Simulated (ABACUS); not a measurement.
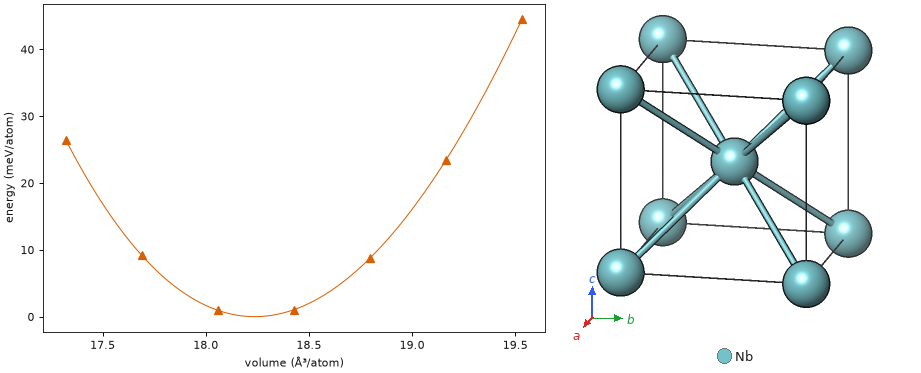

The figure shows the energy against volume for Nb, space group Im-3m (No. 229). The conventional cell is drawn beside the plot.

Starting cell:
```yaml
crystal:
  lattice:
    - [-1.66395, 1.66395, 1.66395]
    - [1.66395, -1.66395, 1.66395]
    - [1.66395, 1.66395, -1.66395]
  atoms:
    - { symbol: Nb, position: [0.00000, 0.00000, 0.00000] }
```

Calculation (ABACUS 3.10.1): DFT in plane waves or numerical atomic orbitals with pseudopotentials, no spin polarisation; energies at scaled volumes of the given cell, shape and fractions fixed, counted from the fit's minimum, third-order Birch-Murnaghan fit. Level: PBE.

```json
{"setting": "k mesh", "value": "11×11×11"}
{"setting": "occupations", "value": "Fermi–Dirac"}
{"setting": "smearing width", "value": "0.05 eV"}
{"setting": "potentials", "value": "PseudoDojo NC SR 0.4.1 PBE standard"}
{"setting": "wave cutoff", "value": "1116 eV"}
{"setting": "density cutoff", "value": "4463 eV"}
{"setting": "program settings", "value": "basis pw"}
```

From this curve and the settings, what does the calculation give for the pressure at the same points?

The pressure falls from 9.51 GPa at volume 17.32 Å³/atom to −10.49 GPa at 19.53 Å³/atom, and changes sign near 18.24 Å³/atom.

| volume (Å³/atom) | pressure (GPa) |
| --- | --- |
| 17.32 | 9.51 |
| 17.69 | 5.43 |
| 18.06 | 1.67 |
| 18.43 | −1.80 |
| 18.80 | −4.97 |
| 19.17 | −7.86 |
| 19.53 | −10.49 |

Time and hardware: 8 timed runs behind this (PBE equation of state) needed 1.8 to 13 s of wall time each (median 1.8 s), on 4 MPI ranks of Intel Xeon Platinum 8559C (Emerald Rapids). Launch command: `OMP_NUM_THREADS=1 mpirun -np 4 abacus > log`. The hosts were shared with other jobs.
